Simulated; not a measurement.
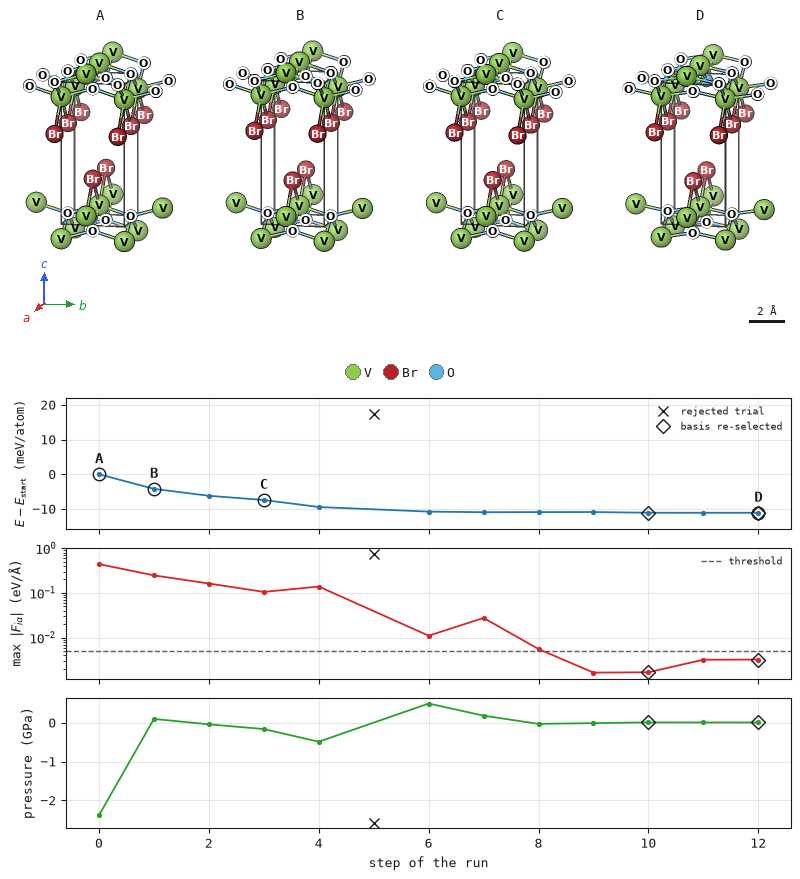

Frames of a relaxation of solid VBrO (set up in Pmmn), marked on the history of the run. The picture is a ball-and-stick view of the cell of the calculation, seen slightly off an axis.

The calculation used an electronic-structure code, DFT PBEsol, scalar-relativistic, plane waves, PAW.

The input:
```yaml
crystal:
  lattice:
    - [3.38, 0.0, 0.0]
    - [0.0, 3.775, 0.0]
    - [0.0, 0.0, 8.425]
  atoms:
    - { symbol: V, position: [0.5, 0.5, 0.104], spin: 1.66 }
    - { symbol: V, position: [0.0, 0.0, 0.896], spin: 1.66 }
    - { symbol: Br, position: [0.0, 0.5, 0.328] }
    - { symbol: Br, position: [0.5, 0.0, 0.672] }
    - { symbol: O, position: [0.0, 0.5, 0.963] }
    - { symbol: O, position: [0.5, 0.0, 0.037] }
basis:
  ecutwfc: 420
kpoints:
  mp_grid: { grid: [10, 10, 4] }
hamiltonian:
  xc: pbesol
scf:
  occupations: { method: gaussian, width: 0.1 }
output:
  forces: true
  stress: true
  eigenvalues: true
  populations: true
  write_density: true
  write_potential: true
  elf: true
  volumetric_format: npy
magnetization:
  spin_polarized: true
relax:
  adjacent_minimum: "off"
  f_tol: 0.005
  max_steps: 80
  cell: { stress_tol: 0.05 }
```

Command:
```bash
dft run input.yaml --threads 1 --pin off --max-ram 2560MiB --backend cpu --events-out ev --progress --plain --runs-dir out
```

What happens along the run?

Answer. The energy falls by 11.1 meV per atom in 9 accepted moves (12 points after the start). The largest force component goes from 0.44 to 0.0032 eV/Å. Pressure: −2.38 GPa at the start and 0.01 GPa at the end. The line search rejected the trial step at point 5 of the run, counted from 0. The SCF was repeated twice at an unchanged geometry on a basis and grid sized afresh for the cell, which shifted the energy by 0.2 meV per atom at most. The largest moves relative to the cell, 0.13 Å, are those of Br3 and Br4. Br3 goes along −c. By element the largest moves are Br 0.13 Å, O 0.12 Å, V 0.09 Å. Cell: a 3.380 → 3.364 Å (−0.5 %), b 3.775 → 3.835 Å (+1.6 %), c 8.425 → 8.374 Å (−0.6 %). Volume +0.5 %. Some distances before and after: V1–V2 3.081 → 2.994 Å, V1–Br3 2.533 → 2.489 Å, V1–O6 1.970 → 1.950 Å, V1–O5 2.066 → 2.074 Å. Among the angles between lasting bonds that change: V2–O5–V2 146.7° → 159.1°, O6–V1–O6 146.7° → 159.1°, Br3–V1–O6 102.3° → 97.7°. The space group stays Pmmn (No. 59). From step 0 to 1: Br atoms move most (0.13 Å), volume +1.4 %, energy −4.2 meV per atom. From step 1 to 3: Br atoms move most (0.05 Å), volume −1.5 %, energy −3.2 meV per atom. From step 3 to 12: O atoms move most (0.08 Å), volume +0.6 %, energy −3.7 meV per atom.

Limits of the set-up: layers or molecules are held without a dispersion correction, so any spacing between them is unreliable.

Timing: the PBEsol cell relaxation behind this (6 atoms in its input) needed 16 min of wall time on one thread of Arm Neoverse V1, with a peak memory of 0.79 GiB. The host was shared, so the time is rough. The program was a development build.
